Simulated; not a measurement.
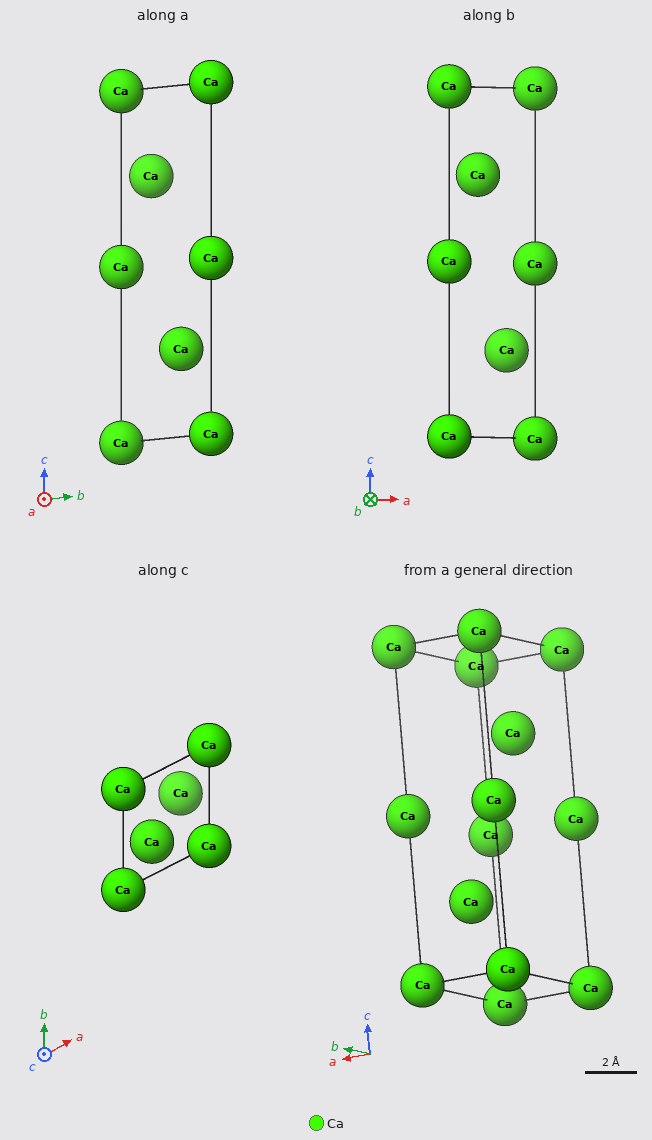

A spheres-only rendering, viewed along the a axis, along the b axis, along the c axis and from a general direction. Atoms at the boundary of the conventional unit cell (the box) are drawn once for each face, edge or corner they touch.

The lattice constants are a = 3.82 Å, b = 4.00 Å, c = 13.91 Å, α = 84.27°, β = 88.62°, γ = 62.89°.

> Determine the atoms per cell.

4 (calcium), counting shared atoms by their share.

> Space group?

P-1 (No. 2), with Ca on 1a, Ca on 2i and Ca on 1b.

The structure was taken from a structure listed in the Materials Project. Earlier steps of the study may have refined or changed the cell and positions. It was run through an electronic-structure code as a DFT input.

Cost: the LDA single point with spin-orbit coupling behind this (4 atoms in its input) took 13 s of wall time on one thread (processor not recorded). The program was a development build.
